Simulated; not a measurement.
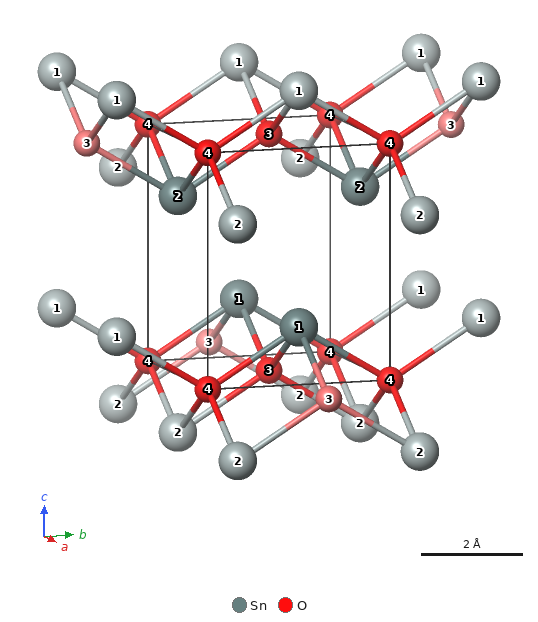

Fig. 1: The structure as given in the input (ball-and-stick view of the cell of the calculation, seen slightly off an axis; neighbours outside the cell are drawn fainter; atoms are numbered from 1 in the order of the input). An atom can appear more than once, as a periodic image.

# SnO: geometry relaxation

The run: geometry relaxation of SnO (P4/nmm, 4 atoms in the cell). Method and program: DFT PBEsol, scalar-relativistic, plane waves, PAW, no spin polarisation.

The structure derives from a Materials Project entry. Figures and captions count atoms from 1; the log counts them from 0 in places.

What the program printed:
```
Engine: dft, aarch64-unknown-linux-gnu
Pseudopotentials: kind: paw
Pseudopotential: Sn, paw, valence charge 14, recommended cutoff 420 eV (normal), Sn.paw
Pseudopotential: O, paw, valence charge 6, recommended cutoff 420 eV (normal), O.paw
Functional definition: PBEsol
  exchange = pbesol_x
  correlation = pbesol_c
Crystal: 4 atoms, lattice volume = 68.831 Å³
Basis set: ecut = 420 eV, 1335 PW (Γ), exchange–correlation on 54×54×64 points (8 copies of the dense FFT grid, shifted against one another)
Bands: 24, of which v1, the nominal top of the filled ones, is band 20 counted from 1 (19 counted from 0)
Symmetry: 16 space group operations
Space group: P4/nmm (ITA 129), of the structure as read, at distance tolerance 4.1e-5 Å
k-points: 168 of 1440
Non-local potential: Sn, projectors of the file, l = 0: 2, l = 1: 2, l = 2: 2, l = 3: 2
Non-local potential: O, projectors of the file, l = 0: 2, l = 1: 2, l = 2: 1
PAW form: soft (Blöchl's): semilocal exchange-correlation on the pseudo side does not see the compensation charge
PAW frozen core: Sn, regenerated for the run's functional, and the local potential with it (the file was generated under x = pbe(κ = 0.804, μ = 0.2195149727645171), c = pbe(β = 0.06672455060314922))
PAW frozen core: O, regenerated for the run's functional, and the local potential with it (the file was generated under x = pbe(κ = 0.804, μ = 0.2195149727645171), c = pbe(β = 0.06672455060314922))
PAW one-centre angular grid: Sn, 590 points (default); XC on 64 Gauss nodes
PAW one-centre angular grid: O, 110 points (default); XC on 64 Gauss nodes
Initial density: superposition of atomic densities (neutral atoms: chi_scale 0, normalization atom), corrected by the library's trained network
Initial wavefunctions: pseudopotential atomic-orbital guess
Functional: x = pbesol(κ = 0.804, μ = 0.12345679012345678), c = pbesol(β = 0.046)
SCF iter   1: F=—  HF=-13021.447725 eV  |F-HF|=—  |Δ(HF+E_count)|=         —  Δρ=1.40e-2  dr2=1.12e-1  ethr=1.77e-3  ⟨swp⟩=5.8  Hψ=18196  notcnv=0
preconditioner: auto → Resta (q_TF=auto, 2.492 Å⁻¹)  ε∞=3.5  [insulator: Δε(μ)=0.138 eV  Ē_g=17.990 eV  σ=0.100 eV  W_gap=0.59  n_scr=18 (ndim 8)  ℏωp=28.3 eV  f_vac=0.013  D(μ)=0.20/eV (n_scr^D=0)  ε∞_Penn≈3.5]
SCF iter   2: F=—  HF=-13021.423935 eV  |F-HF|=—  |Δ(HF+E_count)|=   2.38e-2  Δρ=4.64e-3  dr2=1.36e-2  ethr=2.80e-4  ⟨swp⟩=2.0  Hψ=7430  notcnv=0
preconditioner: auto → Kerker (q_TF=auto, 2.492 Å⁻¹)  [metal: Δε(μ)=0.088 eV  Ē_g=18.038 eV  σ=0.100 eV  W_gap=0.47  n_scr=18 (ndim 8)  ℏωp=28.3 eV  f_vac=0.013  D(μ)=0.13/eV (n_scr^D=0)]
SCF iter   3: F=—  HF=-13021.421197 eV  |F-HF|=—  |Δ(HF+E_count)|=   2.74e-3  Δρ=1.25e-3  dr2=1.32e-3  ethr=3.39e-5  ⟨swp⟩=2.0  Hψ=5193  notcnv=0
SCF iter   4: F=—  HF=-13021.420987 eV  |F-HF|=—  |Δ(HF+E_count)|=   2.10e-4  Δρ=3.19e-4  dr2=1.35e-4  ethr=3.30e-6  ⟨swp⟩=2.6  Hψ=7281  notcnv=0
SCF iter   5: F=—  HF=-13021.420978 eV  |F-HF|=—  |Δ(HF+E_count)|=   8.39e-6  Δρ=1.16e-4  dr2=1.82e-5  ethr=3.38e-7  ⟨swp⟩=2.9  Hψ=7611  notcnv=0
SCF iter   6: F=—  HF=-13021.420938 eV  |F-HF|=—  |Δ(HF+E_count)|=   4.07e-5  Δρ=3.30e-5  dr2=9.78e-7  ethr=4.55e-8  ⟨swp⟩=2.1  Hψ=5286  notcnv=0
SCF iter   7: F=-13021.420938 eV  HF=-13021.420938 eV  |F-HF|=2.91e-8  |Δ(HF+E_count)|=   3.52e-7  Δρ=1.19e-5  dr2=8.94e-8  ethr=2.50e-10  ⟨swp⟩=11.4  Hψ=32106  notcnv=0
SCF 1 converged in 7 iterations: F = -13021.420938 eV  dr2 = 8.94e-8
  greatest PAW one-centre occupation: 0.994 electrons in one spin orbital (limit 2), on the Sn atom at site 1 (counted from 0), in its partial waves of l = 2
relax step   1: F+E_penalty+E_count = -13021.42093822 eV  Δ(F+E_penalty+E_count) = +0.000e0 eV  max|allowed force component| = 1.872e-3 eV/Å  Δτ_max = 0.0000 Å  P = -0.000 GPa  Ω = 68.831 Å³  (7 SCF iters, dr2 threshold 1.00e-7 eV, accepted)
Initial density: handed on by an earlier stage of this run
Initial wavefunctions: pseudopotential atomic-orbital guess (no wavefunctions were taken with the density)
iter 1 solved again at ethr=1.03e-7 eV; its pass at ethr=3.10e-3 eV (dr2=4.13e-5 eV) is discarded
SCF iter   1: F=—  HF=-13021.420979 eV  |F-HF|=—  |Δ(HF+E_count)|=         —  Δρ=1.18e-5  dr2=8.88e-8  ethr=1.03e-7  ⟨swp⟩=3.3  Hψ=28898  notcnv=0
preconditioner: auto → Kerker (q_TF=auto, 2.492 Å⁻¹)  [metal: Δε(μ)=0.058 eV  Ē_g=18.048 eV  σ=0.100 eV  W_gap=0.31  n_scr=18 (ndim 8)  ℏωp=28.3 eV  f_vac=0.010  D(μ)=0.15/eV (n_scr^D=0)]
SCF iter   2: F=—  HF=-13021.420938 eV  |F-HF|=—  |Δ(HF+E_count)|=   4.04e-5  Δρ=7.66e-6  dr2=4.42e-8  ethr=2.22e-10  ⟨swp⟩=2.4  Hψ=7529  notcnv=0
SCF iter   3: F=—  HF=-13021.420938 eV  |F-HF|=—  |Δ(HF+E_count)|=   2.93e-8  Δρ=2.94e-6  dr2=8.98e-9  ethr=1.11e-10  ⟨swp⟩=2.1  Hψ=5230  notcnv=0
SCF iter   4: F=—  HF=-13021.420938 eV  |F-HF|=—  |Δ(HF+E_count)|=   4.48e-9  Δρ=1.96e-6  dr2=3.20e-9  ethr=2.25e-11  ⟨swp⟩=2.0  Hψ=5395  notcnv=0
SCF iter   5: F=—  HF=-13021.420938 eV  |F-HF|=—  |Δ(HF+E_count)|=  5.38e-10  Δρ=5.84e-7  dr2=4.16e-10  ethr=8.01e-12  ⟨swp⟩=2.0  Hψ=5186  notcnv=0
SCF iter   6: F=-13021.420938 eV  HF=-13021.420938 eV  |F-HF|=1.27e-11  |Δ(HF+E_count)|=  7.64e-11  Δρ=1.17e-7  dr2=2.64e-11  ethr=1.00e-12  ⟨swp⟩=5.2  Hψ=21164  notcnv=0
SCF 2 converged in 6 iterations: F = -13021.420938 eV  dr2 = 2.64e-11
relax step   2: F+E_penalty+E_count = -13021.42093823 eV  Δ(F+E_penalty+E_count) = -1.920e-8 eV  max|allowed force component| = 1.847e-3 eV/Å  Δτ_max = 0.0000 Å  P = -0.000 GPa  Ω = 68.831 Å³  stress off target by 1.94e-2 GPa  SCF on the basis re-selected at this cell (its energy is not comparable with the rows above)  (6 SCF iters)
```

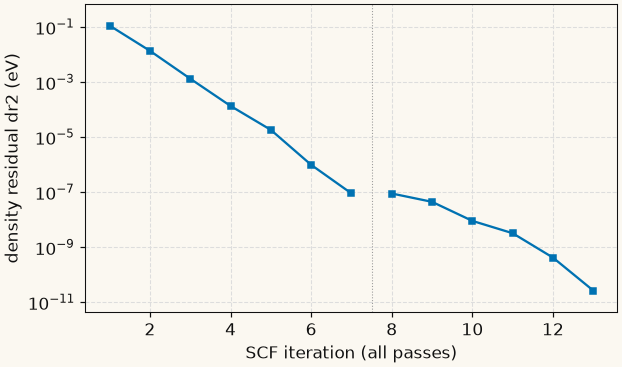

Fig. 2: Convergence of the self-consistent field: density residual dr2 against the SCF iteration. The dotted lines part the SCF passes of the relaxation: geometry steps, rejected trials and re-solves on a re-selected basis. The passes take 7 and 6 iterations.

```
basis re-selected at this cell: Δ(F+E_penalty+E_count) = -1.920e-8 eV, ΔP = +0.000 GPa vs the last step (what re-selecting the basis moved, of the pressure what is left beyond the Pulay correction that the steps carried, after the strain that the cell walked since its last selection, with what the two solves' SCF thresholds leave and, on support functions, any second-order correction that the steps lacked; it is no measure of the basis error at this ecutwfc). This SCF's stress stands 1.94e-2 GPa from its target on what of the cell is left free (relax.cell.stress_tol is 5.00e-2 GPa) and its largest allowed force component is 1.85e-3 eV/Å (relax.f_tol is 5.00e-3 eV/Å): within both
SCF converged after 6 iterations
Free energy (F): -13021.420938 eV
Harris-Foulkes:  -13021.420938 eV  (|F-HF|=1.27e-11)
Internal energy: -13021.420186 eV  (E = F + TS)
E sigma→0 (E₀):  -13021.420562 eV
Entropy (-TS):   -0.000752 eV (-0.188 meV/atom)
Fermi energy:    10.128902 eV
--- Per-component energies (eV) ---
  E_band       = -179.558926
  E_kinetic    = 723.745441
  E_local      = -2594.283142  (includes V_loc(G=0)·N_el)
  E_nonlocal   = 36.353713
  E_hartree    = 1408.269328
  E_xc         = -904.380971
  E_vxc        = -380.998802  (∫ρ·V_xc dr)
  E_paw        = -8435.146176  (= ΣΔE_a)
  E_vpaw       = -780.919552  (= ΣTr[D̂ρ^β])
  E_aug_tail   = 0.004790  (compensation charges beyond the density's cutoff)
  E_ewald      = -3256.623423
  E_core_change = 0.640255  (= ΣΔE_core)
  E_smearing   = -0.000752  (= −TS)
  E_closure    = -0.000000  (closes the sum)
  Σ components = -13021.420938   (vs F -13021.420938, Δ=0.00e0)
--- Forces (eV/Å), atoms counted from 1 ---
  atom   1  Sn     0.00000000     0.00000000     0.00184671
  atom   2  Sn    -0.00000000     0.00000000    -0.00184671
  atom   3  O     -0.00000000     0.00000000     0.00000000
  atom   4  O      0.00000000     0.00000000    -0.00000000
  max |Σ_I F_I| component: 1.67e-16 eV/Å
--- Stress (GPa, compression-positive) ---
        0.009232       0.000000      -0.000000
        0.000000       0.009232      -0.000000
       -0.000000      -0.000000      -0.019438
  P = ⅓ Tr σ = -0.0003 GPa (-0.003 kbar)
--- Band table (eV; the first three rows and the last of 168) ---
  k-point 0: bands = ["-11.8781", "-11.4338", "-11.4338", "-11.4293", "-11.3866", "-11.3764", "-11.3248", "-11.3189", "-11.2974", "-11.2974", "-10.1141", "-7.3915", "2.4189", "3.2271", "3.7445", "3.7445", "6.5861", "6.8947", "6.8947", "10.0745", "12.2248", "14.6016", "14.6267", "14.6267"]
  k-point 1: bands = ["-11.8761", "-11.4313", "-11.4312", "-11.4312", "-11.3853", "-11.3750", "-11.3262", "-11.3203", "-11.3004", "-11.3004", "-10.1097", "-7.3916", "2.0165", "3.7335", "3.7570", "3.7570", "6.5785", "6.8933", "6.8933", "10.0094", "12.0644", "14.2723", "14.2723", "14.6435"]
  k-point 2: bands = ["-11.8709", "-11.4366", "-11.4238", "-11.4238", "-11.3813", "-11.3708", "-11.3302", "-11.3241", "-11.3088", "-11.3088", "-10.0981", "-7.3918", "1.4855", "3.7902", "3.7902", "4.5740", "6.5572", "6.8894", "6.8894", "9.7519", "11.7855", "13.7168", "13.7168", "14.5229"]
  k-point 167: bands = ["-11.7885", "-11.7885", "-11.3944", "-11.3944", "-11.3657", "-11.3657", "-11.3392", "-11.3392", "-11.2961", "-11.2961", "-8.2933", "-8.2933", "1.0273", "1.0273", "4.3888", "4.3888", "7.2708", "7.2708", "7.5644", "7.5644", "12.3470", "12.3470", "14.2272", "14.2272"]
--- Relaxed structure (1 steps of the walk, 1 accepted, 1 SCFs on fresh bases) ---
  F+E_penalty+E_count = -13021.42093823 eV   max|allowed force component| = 1.847e-3 eV/Å   (the final SCF, on the basis selected at the relaxed cell)
  cell:  # Å, volume = 68.8309 Å³
    - [3.8052939684, 0.0, 0.0]
    - [0.0, 3.8052939684, 0.0]
    - [0.0, 0.0, 4.7534316147]
  atoms:
    - { symbol: Sn, position: [0.0, 0.5, 0.2423994233] }
    - { symbol: Sn, position: [0.5, 0.0, 0.7576005767000001] }
    - { symbol: O, position: [0.5, 0.5, 0.0] }
    - { symbol: O, position: [0.0, 0.0, 0.0] }
```

Trajectory as extended XYZ (Å, eV, eV/Å), 2 frames, from step=1 to step=2:
```
4
Lattice="3.8053 0.0000 0.0000 0.0000 3.8053 0.0000 0.0000 0.0000 4.7534" Properties=species:S:1:pos:R:3:forces:R:3 step=1 energy=-13021.42094 pressure_GPa=-0.00
Sn    0.0000    1.9026    1.1522    0.0000   0.0000   0.0019
Sn    1.9026    0.0000    3.6012    0.0000   0.0000  -0.0019
O     1.9026    1.9026    0.0000    0.0000   0.0000   0.0000
O     0.0000    0.0000    0.0000    0.0000   0.0000   0.0000
4
Lattice="3.8053 0.0000 0.0000 0.0000 3.8053 0.0000 0.0000 0.0000 4.7534" Properties=species:S:1:pos:R:3:forces:R:3 step=2 energy=-13021.42094 pressure_GPa=-0.00
Sn    0.0000    1.9026    1.1522    0.0000   0.0000   0.0018
Sn    1.9026    0.0000    3.6012    0.0000   0.0000  -0.0018
O     1.9026    1.9026    0.0000    0.0000   0.0000   0.0000
O     0.0000    0.0000    0.0000    0.0000   0.0000   0.0000
```

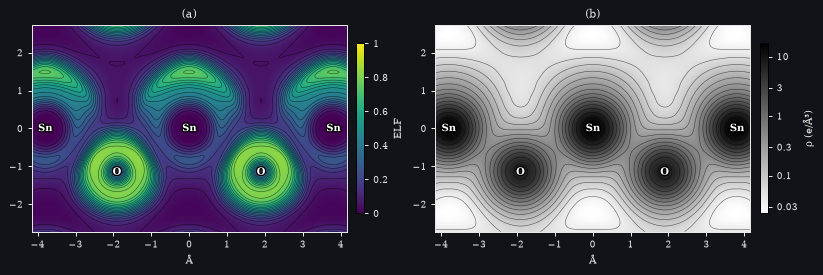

Fig. 3: (a) ELF; (b) valence charge density (pseudo) on the (010) plane of the conventional cell. Sn–O (2.22 Å): the density is about 0.48 e/Å³ at the midpoint; the ELF is about 0.20 at the midpoint (no shared pair; the contact is polar). Away from the nuclei the density in this plane falls to 0.02 e/Å³ at its lowest. The plotted fields are those of the smooth pseudo-waves, so they aren't physical inside the PAW spheres.

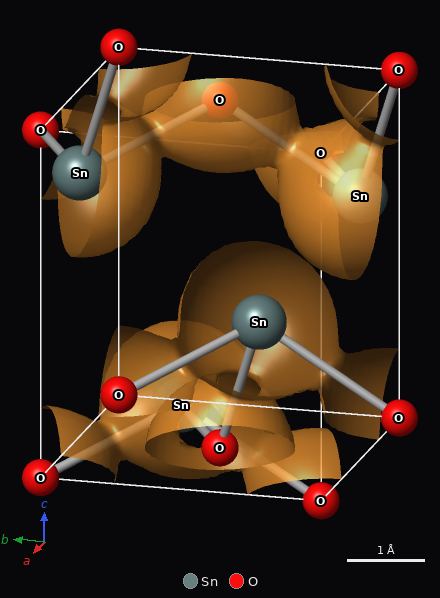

Fig. 4: Isosurface of the valence charge density (pseudo) at 0.4 e/Å³ (orange), seen at an oblique angle. Sticks mark near contacts. The outline is the cell set on symmetry axes. At this value the density is joined into sheets; it holds about 80 % of the electrons treated as valence (semicore included). On the grid the lowest density along these lines, outside the cores, is 0.48 e/Å³ (Sn–O, 2.22 Å).

This output came from the following input.

Input:
```yaml
crystal:
  lattice:
    - [3.8052939684, 0.0, 0.0]
    - [0.0, 3.8052939684, 0.0]
    - [0.0, 0.0, 4.7534316147]
  atoms:
    - { symbol: Sn, position: [0.0, 0.5, 0.2423994233] }
    - { symbol: Sn, position: [0.5, 0.0, 0.7576005767] }
    - { symbol: O, position: [0.5, 0.5, 0.0] }
    - { symbol: O, position: [0.0, 0.0, 0.0] }
basis:
  ecutwfc: 420
kpoints:
  mp_grid: { grid: [12, 12, 10] }
hamiltonian:
  xc: pbesol
scf:
  occupations: { method: gaussian, width: 0.1 }
output:
  forces: true
  stress: true
  eigenvalues: true
  write_density: true
  write_potential: true
  elf: true
  volumetric_format: npy
relax:
  adjacent_minimum: "off"
  f_tol: 0.005
  max_steps: 80
  cell: { stress_tol: 0.05 }
```

Run as:
```bash
dft run input.yaml --threads 1 --pin off --max-ram 2560MiB --backend cpu --events-out ev --progress --plain --runs-dir out
```

Key numbers:

| quantity | value |
| --- | --- |
| outcome | converged |
| space group (tolerance 0.01 Å) | P4/nmm (129) |
| electrons treated | 40 |
| free energy | −13021.4209 eV |
| Fermi energy | 10.129 eV |
| gap on the k-point mesh | none (metallic) |
| pressure | 0.00 GPa |
| final volume | 68.83 Å³ |
| largest force (length of the vector) at the end | 0.002 eV/Å |
| final cell | a = 3.805 Å, b = 3.805 Å, c = 4.753 Å, α = 90.00°, β = 90.00°, γ = 90.00° |
| hardware | 1 thread of Arm Neoverse V1, 24 GiB of memory available, shared host |
| wall time | 42 s |
| peak memory | 0.49 GiB |
